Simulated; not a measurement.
PtSe2: single-point calculation (part 3 of 3)

Continued. System: PtSe2 (P-3m1, 3 atoms in the cell). Method: DFT PBEsol+U+J, spin-orbit coupling, plane waves, PAW, U = 2 eV, J = 0.7 eV on Pt atom 1 d; cutoff 420 eV, 6×6×4 k-mesh, Gaussian smearing of 0.05 eV. The structure derives from an entry of the Crystallography Open Database. It belongs to a series of runs on one base structure; here: random orbitals: random, high filling.

Geometry of the input (Å; fractional positions):
```
3.7240  0.0000  0.0000
-1.8620  3.2251  0.0000
0.0000  0.0000  5.0620
Pt 0.0000  0.0000  0.0000
Se 0.3333  0.6667  0.2500
Se 0.6667  0.3333  0.7500
```

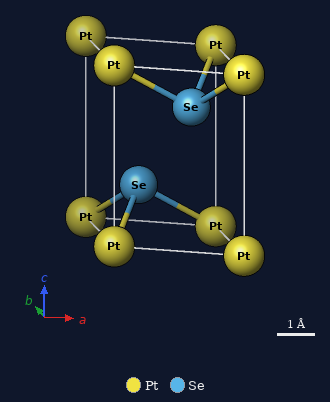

Fig. 1: The input geometry (ball-and-stick view of the cell of the calculation, seen slightly off an axis).

**What the program printed, continued**
```
  k-point 2: bands = ["-86.0640", "-86.0640", "-51.4311", "-51.4311", "-36.4645", "-36.4645", "-36.3933", "-36.3933", "-35.9560", "-35.9560", "-35.9391", "-35.9391", "-35.9360", "-35.9360", "-35.9283", "-35.9283", "-35.0651", "-35.0651", "-35.0618", "-35.0618", "-35.0515", "-35.0515", "-35.0438", "-35.0438", "-35.0430", "-35.0430", "-35.0422", "-35.0422", "-1.9940", "-1.9940", "-0.8429", "-0.8429", "6.1810", "6.1810", "6.5828", "6.5829", "7.2971", "7.2971", "8.6566", "8.6566", "8.8297", "8.8297", "10.1345", "10.1345", "11.3600", "11.3600", "11.4516", "11.4516", "11.8768", "11.8768", "15.4217", "15.4217", "15.4863", "15.4863", "17.7177", "17.7177", "19.4436", "19.4436", "19.5082", "19.5082"]
  k-point 75: bands = ["-86.0638", "-86.0638", "-51.4326", "-51.4326", "-36.4639", "-36.4639", "-36.3977", "-36.3977", "-35.9555", "-35.9555", "-35.9459", "-35.9459", "-35.9388", "-35.9388", "-35.9272", "-35.9272", "-35.0646", "-35.0646", "-35.0614", "-35.0614", "-35.0512", "-35.0512", "-35.0483", "-35.0483", "-35.0424", "-35.0424", "-35.0395", "-35.0395", "-0.8766", "-0.8766", "-0.3904", "-0.3904", "5.2766", "5.2766", "6.8193", "6.8193", "7.2327", "7.2327", "7.8874", "7.8874", "8.7712", "8.7712", "9.4388", "9.4388", "9.9484", "9.9484", "10.2324", "10.2324", "11.8075", "11.8075", "14.1243", "14.1243", "14.6760", "14.6761", "17.7059", "17.7059", "17.8035", "17.8035", "20.2348", "20.2348"]
Occupation matrices written to [file]
--- Löwdin populations: 3 sites ---
  site symbol       q [e]
     0     Pt     17.4884
     1     Se     16.1458
     2     Se     16.1458
  spilling = 0.004400 (of n_electrons = 50.000000)
--- Occupation matrices: 1 shell (run DFT+U table (all-electron-ortho-atomic); ε = 4.07e-4) ---
  Pt0 d_5D: site group D3d (-3m)
  Pt0 d_5D spinor Tr n = 8.7293  λ = 0.711 0.711 0.717 0.717 0.973 0.973 0.981 0.981 0.982 0.982  [2× xz 0.36 E3/2g(1.00) | 2× yz 0.26 E1/2g(1.00) | 2× z2 0.55 E1/2g(1.00) | 4× xy 0.24 E1/2g(0.50)]
  specified occupation → Pt0 d_5D spinor: matrix, ‖Δ‖_F = 1.7922, Tr Δ = -2.8293, displaced = 2.0784, d_λ = 1.3888; orbital distance = 2.2596
  Tr n, λ and their labels are of the run-group-symmetrised matrices; stabiliser: 24 of 24 elements of G0×{1,Θ} (closed), max defect 2.6e-6 at τ = 8.6e-5
```

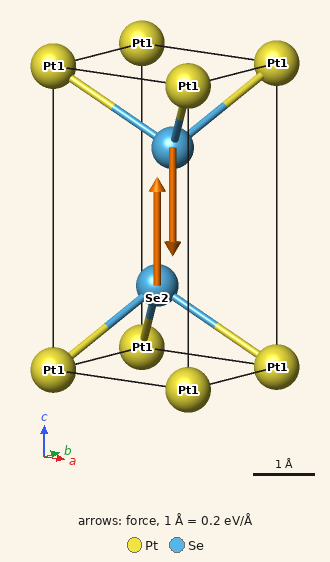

Fig. 2: Forces on the atoms as orange arrows (ball-and-stick view of the cell of the calculation, seen slightly off an axis; atoms are numbered from 1 in the order of the input). The largest act on Se2, Se3 (0.36 eV/Å). The geometry is not a stationary point of this energy.

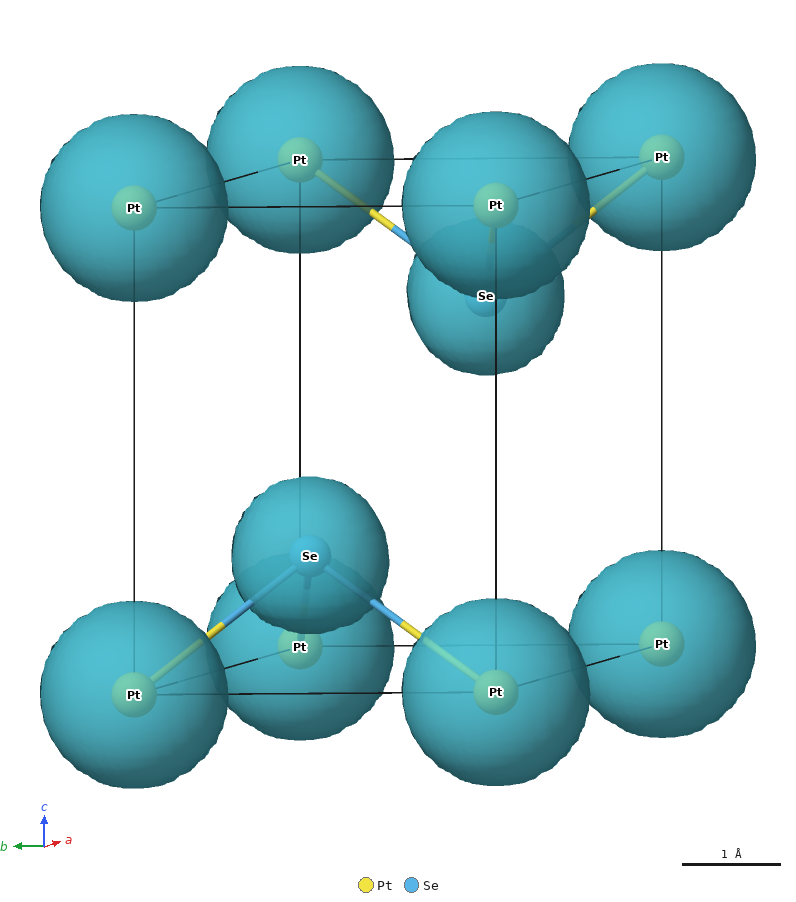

Fig. 3: Isosurface of the valence electron density at 1 e/Å³ (cyan), seen at an oblique angle. Sticks mark near contacts. The outline is the cell set on symmetry axes. At this value the density breaks into separate islands; it holds about 70 % of the electrons treated as valence (semicore included). It is pinched off along the Pt–Se (2.49 Å) contacts. On the grid the lowest density along these lines, outside the cores, is 0.6 e/Å³ (Pt–Se, 2.49 Å). In a PAW calculation such maps are meaningful between the atoms, not at the nuclei.

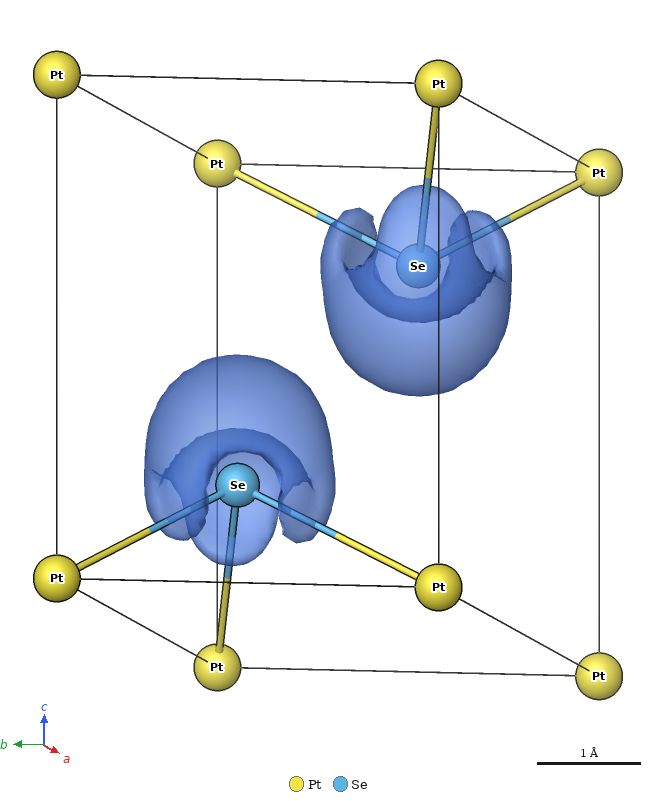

Fig. 4: Isosurface of the electron localisation function at 0.75 (blue), seen at an oblique angle. Only the valence region is drawn (cores and ρ < 0.01 e/Å³ removed). Sticks mark near contacts. The outline is the cell set on symmetry axes. Along the contacts the grid gives the following. Pt–Se (2.49 Å): the ELF is about 0.50 at the midpoint.

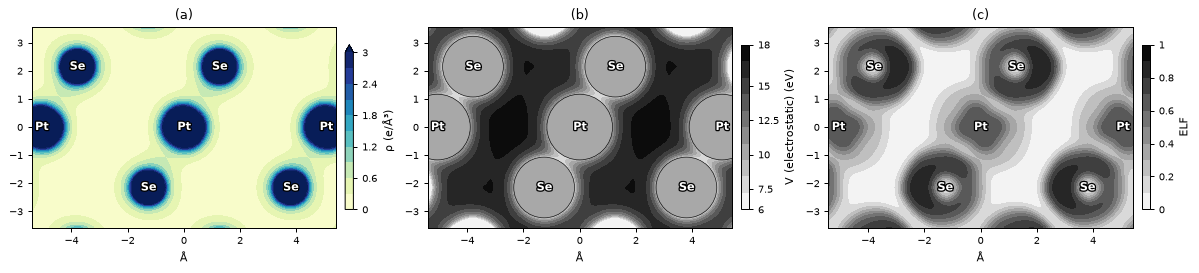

Fig. 5: (a) valence electron density; (b) electrostatic potential energy of an electron; (c) ELF on the (110) plane of the conventional cell. Grey discs, where drawn, cover atomic cores. The section cuts through Pt and Se sites. Pt–Se (2.49 Å): ρ is about 0.6 e/Å³ halfway; the ELF is about 0.50 at the midpoint. Away from the nuclei the density in this plane falls to 0.02 e/Å³ at its lowest. The strong features right at Pt lie inside the PAW spheres (semicore, d or f shells) and say nothing about bonding. Outside the cores the potential energy rises away from the atoms and is highest about 2.4 Å from the nearest atoms; outside the discs it spans about 11 eV, and its zero is arbitrary.

**Key numbers**

```csv
quantity,value
outcome,converged
space group (tolerance 0.01 Å),P-3m1 (164)
electrons treated,50
free energy,−23267.0877 eV
Fermi energy,13.159 eV
gap on the k-point mesh,none (metallic)
net moment of the cell,0.00 μB
integrated absolute moment,0.00 μB
pressure,2.26 GPa
largest force (length of the vector),0.363 eV/Å
wall time,57 s (CPU time 3.7 min)
peak memory,1.2 GiB
```

**Notes**

The program warns: starting moments were lost or changed; the typed occupations were not kept; the SCF threshold is looser than advised for the printed stress; the occupation matrices lower the symmetry.

Hardware used: 4 threads of Arm Neoverse V2. The host was shared with other jobs. The program was a development build.
